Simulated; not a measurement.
System: O on a slab of content TiC.

Structure:
```
CELL_PARAMETERS angstrom
3.06040 0.00000 0.00000
0.00000 3.06040 0.00000
0.00000 0.00000 23.49200
ATOMIC_POSITIONS crystal
Ti 0.50000 0.50000 0.36183
C 0.00000 0.00000 0.36183
Ti 0.00000 0.00000 0.45394
C 0.50000 0.50000 0.45394
Ti 0.50000 0.50000 0.54500
C 0.00000 0.00000 0.54607
Ti 0.00000 0.00000 0.63450
C 0.50000 0.50000 0.63886
```

Computed with an electronic-structure code: energy and height of an adatom over a grid of places on the top face of the given rigid slab, only its height relaxed, places count in fractions of the surface's own cell from its highest atom, energies count from the lowest place, plane waves with PAW datasets, Γ-centred k mesh. Level: r2SCAN, no spin polarisation.

- wave cutoff: 500 eV
- k mesh: 9×9×1
- occupations: Gaussian
- smearing width: 0.1 eV
- boundary: dipole corrected
- surface cell: (1, 1)

What does the calculation give for the energy of the adatom over the surface cell, seen from above?

The lowest grid place is (0, 0.25) in fractions of the surface cell, with the adatom 1.12 Å high, and (0, 0.75) is as low within 0.02 eV, and (0.25, 0) is as low within 0.02 eV; the highest is (0.5, 0.5), 3.49 eV above it, at a height of 1.61 Å. On top of the highest surface atom it lies 0.55 eV above the lowest place. The adsorption energy at the lowest place is −5.27 eV, counted from the clean slab and the free adsorbate.

Energy above the lowest place (eV); rows: first fraction, columns: second fraction:
```tsv
	0	0.25	0.5	0.75
0	0.55	0.00	2.29	0.00
0.25	0.00	1.45	3.16	1.45
0.5	2.29	3.16	3.49	3.16
0.75	0.00	1.45	3.16	1.45
```

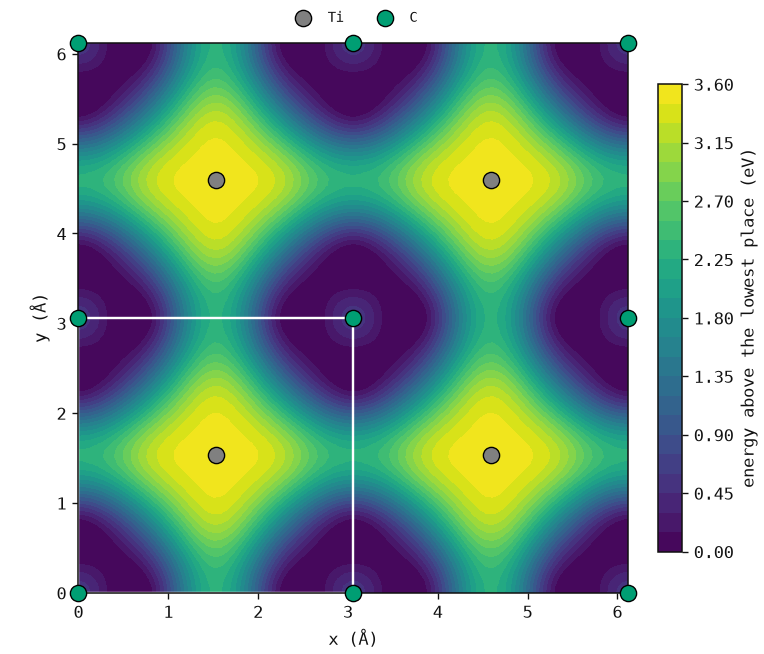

The map is interpolated from a 4×4 grid and repeated; circles mark the atoms within 1 Å of the top, the white lines the surface cell, whose origin is the highest atom.

Limits of the calculation: a crossing between the sampled k points may be missed; no spin polarisation, a magnetic state may lie lower; odd k mesh can miss points on the zone edge; xc potential rough in thin density.

Time and hardware: 7 timed runs behind this (r2SCAN relaxation; inputs of 8 to 9 atoms) needed 2.3 to 5 min of wall time each (median 3.6 min), on 2 threads of AMD EPYC 7R43 (Zen 3) or Arm Neoverse N1. Launch command: `dft run input.yaml --threads 2 --pin off --max-ram 5120MiB --backend cpu --events-out ev --progress --plain --runs-dir out`. The hosts were shared, so the times are rough. The program was a development build.
